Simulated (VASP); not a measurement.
# TaRu: 7 runs along one coordinate

System: TaRu (Cmmm, 2 atoms in the cell).
Method: Kohn-Sham DFT of a periodic cell, PBEsol, VASP PAW PBE potentials, recommended, no spin polarisation (VASP 6.6.1).

The 7 runs differ only in the geometry, by an even scaling of the cell at fixed fractional positions. The structure derives from a Materials Project entry.

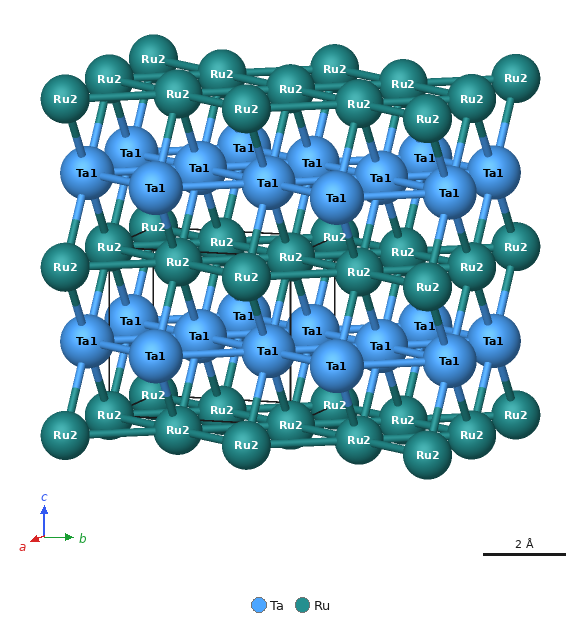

Figure 1. The structure of run 4 (ball-and-stick view of the cell 2 times as large as that of the calculation, set on its symmetry axes, repeated 2 × 2 × 2, seen slightly off an axis; atoms are numbered from 1 in the order of the input). An atom can appear more than once, as a periodic image.

## INCAR of run 4
```
  PREC = Accurate
  ENCUT = 520
  EDIFF = 1E-7
  ISMEAR = -1
  SIGMA = 0.05
  LREAL = False
  LASPH = True
  NELM = 80
  ALGO = Normal
  ISIF = 2
  LWAVE = False
  LCHARG = True
  GGA = PS
  LELF = True
  LVHAR = True
  NBANDS = 20
```

## KPOINTS of run 4
```
regular mesh
0
Gamma
  10 10 7
```

## POSCAR of run 4
```
TaRu
1.0
    1.6541220000     -2.3416130000      0.0000000000
    1.6541220000      2.3416130000      0.0000000000
    0.0000000000      0.0000000000      4.1624230000
Ta Ru
1 1
Direct
    0.5000000000      0.5000000000      0.5000000000
    0.0000000000      0.0000000000      0.0000000000
```

Command:
```bash
cat potpaw_PBE.64/Ta_pv/POTCAR potpaw_PBE.64/Ru_pv/POTCAR > POTCAR
mpirun -np 1 vasp_std > vasp.out
```

Run 3 has the same physical settings and fractional positions; its lattice vectors (Å) are:
```
   1.643020   -2.325897    0.000000
   1.643020    2.325897    0.000000
   0.000000    0.000000    4.134486
```

## Results, with one run withheld

```csv
run,volume per atom (Å³),"free energy per atom, from the lowest run given (meV)",pressure (GPa)
1,15.155,9.15,7.51
2,15.477,0.00,1.53
3,15.800,?,?
4,16.122,14.66,−8.61
5,16.445,36.18,−12.88
6,16.767,65.87,−16.71
7,17.090,102.83,−20.13
```

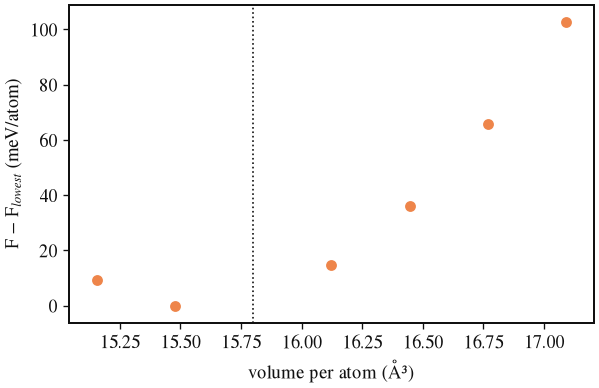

Figure 2. Free energy per atom of the runs given; the dotted line marks run 3.

What should run 3 give?

A cubic polynomial in V^(−2/3) (the Birch–Murnaghan form), fitted to the 6 runs given, misses them by at most 0.03 meV per atom. With x = V^(−2/3) − 0.15650 Å⁻², it reads F = 16.286 − 8634.8 x + 1.1061e+06 x² + 1.5662e+06 x³ (meV per atom). At run 3 it gives 2.24 meV per atom, and the run itself gives 2.23. The slope of the fit gives a pressure −dF/dV of −3.74 GPa there, and the run prints −3.82 GPa. The two needn't agree exactly: the fit is approximate, and the printed stress carries an error of its own. The fit has its minimum at 15.571 Å³ per atom, where V d²F/dV² gives 264 GPa. Cell shape and fractional positions are held, so this is the stiffness under even scaling; the relaxed bulk modulus wasn't computed.

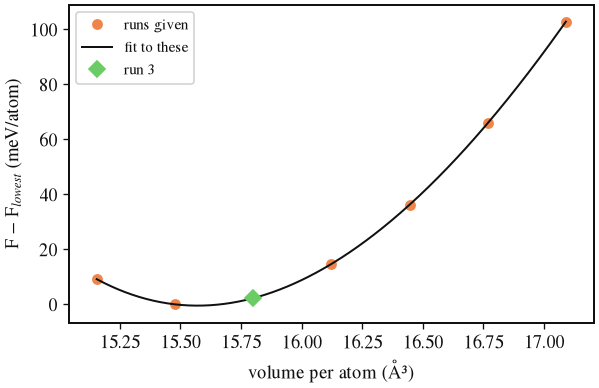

Figure 3. The fit and the withheld run.

## OSZICAR and lines of OUTCAR (run 3)
```
N       E                     dE             d eps       ncg     rms          rms(c)
DAV:   1     0.226850736856E+03    0.22685E+03   -0.14196E+04  4960   0.129E+03
DAV:   2    -0.185788556202E+02   -0.24543E+03   -0.23999E+03  5416   0.397E+02
DAV:   3    -0.241637264752E+02   -0.55849E+01   -0.55258E+01  5812   0.615E+01
DAV:   4    -0.242058105653E+02   -0.42084E-01   -0.42044E-01  5760   0.542E+00
DAV:   5    -0.242066028570E+02   -0.79229E-03   -0.79217E-03  6208   0.640E-01    0.196E+01
DAV:   6    -0.234939675437E+02    0.71264E+00   -0.62587E+00  5788   0.162E+01    0.827E+00
DAV:   7    -0.233751912348E+02    0.11878E+00   -0.86300E+00  5572   0.130E+01    0.725E+00
DAV:   8    -0.229397284203E+02    0.43546E+00   -0.21246E+00  5756   0.807E+00    0.102E+00
DAV:   9    -0.229357714586E+02    0.39570E-02   -0.32814E-02  5892   0.110E+00    0.261E-01
DAV:  10    -0.229351159544E+02    0.65550E-03   -0.48513E-03  5696   0.370E-01    0.767E-02
DAV:  11    -0.229351183486E+02   -0.23942E-05   -0.10358E-04  6024   0.738E-02    0.294E-02
DAV:  12    -0.229351156964E+02    0.26522E-05   -0.24998E-05  5788   0.215E-02    0.678E-03
DAV:  13    -0.229351153231E+02    0.37330E-06   -0.16836E-06  5848   0.748E-03    0.166E-03
DAV:  14    -0.229351152429E+02    0.80190E-07   -0.43096E-08  3636   0.133E-03
   1 F= -.22935115E+02 E0= -.22925638E+02  d E =-.189535E-01
[... from OUTCAR:]
  free energy    TOTEN  =       -22.93511524 eV
  energy without entropy =      -22.91616175  energy(sigma->0) =      -22.92563850
 E-fermi :   8.8003     XC(G=0): -13.3882     alpha+bet :-16.1819
  free  energy   TOTEN  =       -22.9351152429 eV
  energy  without entropy=      -22.9161617490  energy(sigma->0) =      -22.92563850
```

Notes: Spin–orbit coupling is left out, which matters for Ta.

Wall time of the runs with 2 atoms in the input: PBEsol equation of state (6 runs), 34 to 51 s each; PBEsol single point, 59 s. They ran on one MPI rank of Intel Xeon Platinum 8488C (Sapphire Rapids). This isn't a like-for-like benchmark. The hosts were shared with other jobs.
